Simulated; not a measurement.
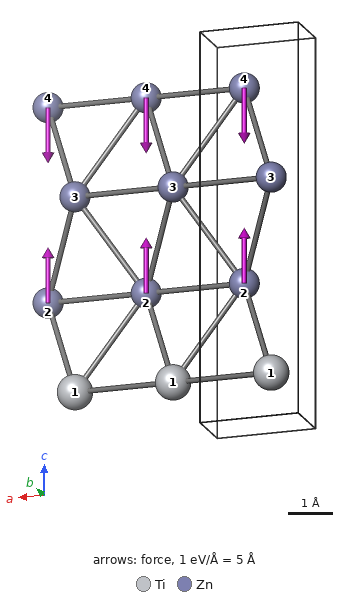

Starting geometry of crystalline TiZn$_{3}$ (set up in P-6m2) with the computed forces as purple arrows. Style: ball-and-stick. Shown: the cell of the calculation, repeated 3 × 1 × 1 with one cell outlined, from a free direction.

Case: superlattice of 1 and 3 planes along [0 0 1].

All numbers below come from an electronic-structure code, DFT PBE, scalar-relativistic, plane waves, PAW.

Input file:
```yaml
crystal:
  lattice:
    - [2.8474269763, 0.0, 0.0]
    - [-1.4237134881, 2.4659440969, 0.0]
    - [0.0, 0.0, 9.0123408688]
  atoms:
    - { symbol: Ti, position: [0.3333333333, 0.6666666667, 0.125] }
    - { symbol: Zn, position: [0.6666666667, 0.3333333333, 0.375] }
    - { symbol: Zn, position: [0.3333333333, 0.6666666667, 0.625] }
    - { symbol: Zn, position: [0.6666666667, 0.3333333333, 0.875] }
basis:
  ecutwfc: 420
kpoints:
  mp_grid: { grid: [15, 15, 4] }
hamiltonian:
  xc: pbe
scf:
  occupations: { method: gaussian, width: 0.1 }
output:
  forces: true
  stress: true
  eigenvalues: true
  populations: true
relax:
  adjacent_minimum: "off"
  f_tol: 0.01
  max_steps: 45
  cell: { stress_tol: 0.05 }
```

Command:
```bash
dft run input.yaml --threads 2 --pin off --max-ram 5120MiB --backend cpu --events-out ev --progress --plain --runs-dir out
```

Q: What follows when this structure is relaxed?

A: It isn't relaxed: the largest force vector, on Zn atoms, is 0.26 eV/Å. The atoms end up moving mostly along the starting forces (cosine between the two patterns 1.00). The largest moves relative to the cell, 0.047 Å, are those of Zn2 and Zn4. Zn2 goes along +c. Ti stays in place. The drawn cell changes as follows: a = b 2.847 → 2.798 Å (−1.7 %), c 9.012 → 9.099 Å (+1.0 %); the volume changes by −2.5 %. Some distances before and after: Zn2–Zn2 2.847 → 2.798 Å, Ti1–Ti1 2.847 → 2.798 Å, Ti1–Zn2 2.789 → 2.829 Å, Zn2–Zn3 2.789 → 2.752 Å. The space group stays P-6m2 (No. 187). After 3 accepted moves (4 points after the start) the energy has fallen by 28.6 meV per cell of the calculation. The largest force component goes from 0.26 to 0.002 eV/Å. The pressure goes from −1.21 to 0.00 GPa. The SCF was repeated once at an unchanged geometry on a basis and grid sized afresh for the cell, which shifted the energy by 0.9 meV per cell of the calculation at most.

The PBE cell relaxation behind this (4 atoms in its input) took 44 s (wall time) on 2 threads of Arm Neoverse V1, with a peak memory of 0.42 GiB. The host was shared with other jobs. The program was a development build.
